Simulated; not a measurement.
Take the following structure.

```
CELL_PARAMETERS angstrom
5.82804 0.00000 0.00000
0.00000 5.82804 0.00000
0.00000 0.00000 5.82804
ATOMIC_POSITIONS crystal
In 0.00000 0.00000 0.00000
P 0.25000 0.25000 0.25000
In 0.00000 0.50000 0.50000
P 0.25000 0.75000 0.75000
In 0.50000 0.00000 0.50000
P 0.75000 0.25000 0.75000
In 0.50000 0.50000 0.00000
P 0.75000 0.75000 0.25000
```

**Describe what this structure looks like.**

Composition: InP. It belongs to space group F-43m (No. 216) and has a face-centred cubic lattice. Type of structure: zinc blende (sphalerite type). The cell holds 8 atoms (4 In, 4 P), Z = 4. The polyhedra are InP4 tetrahedra; they share corners. Each In atom has four P in a tetrahedral arrangement at 2.52 Å around it. P is coordinated by four In in a tetrahedral arrangement at 2.52 Å. The bonds build a three-dimensional framework.

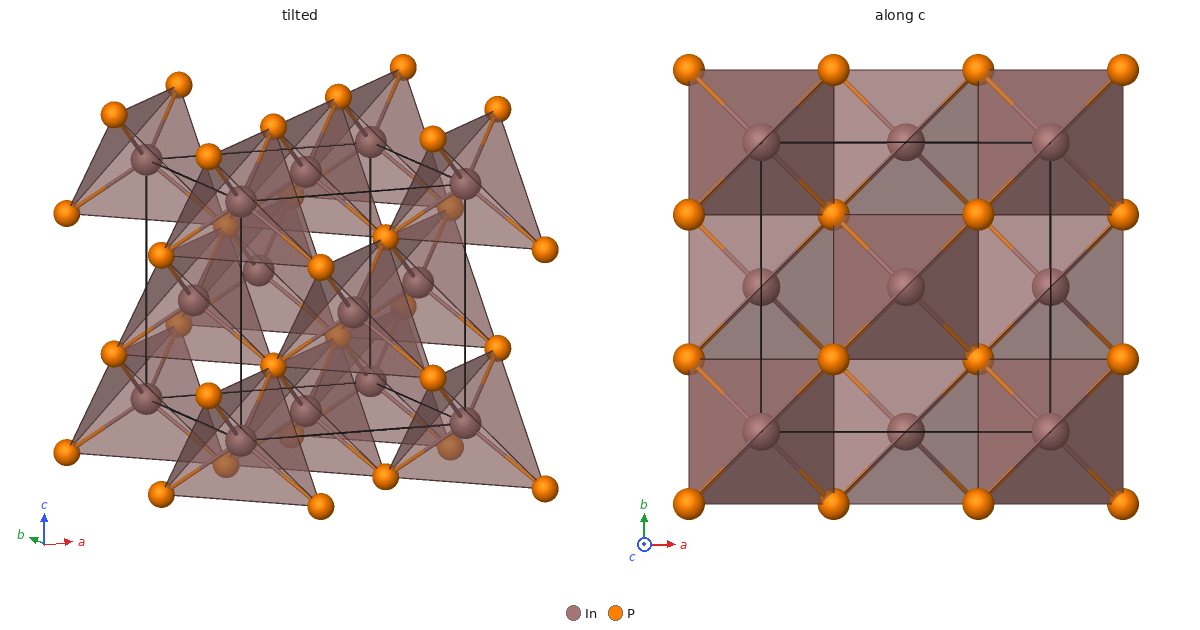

Crystal structure, polyhedral style, seen slightly off an axis and along the c axis. The lines enclose the conventional unit cell; boundary atoms appear with their images. A few atoms beyond the faces are included.

Provenance: a structure listed in the Materials Project. Earlier steps of the study may have refined or changed the cell and positions. It was run through an electronic-structure code as a DFT input.

Timing: a run of the LDA single point behind this (2 atoms in its input) took 1.7 s of wall time on 8 threads of Intel Xeon at 2.7 GHz, with a peak memory of 0.41 GiB. The command was `dft run input.yaml --threads 8 --pin off --max-ram 20480MiB --backend cpu --events-out ev --progress --plain --runs-dir out`. The host was shared, and the program was a development build.
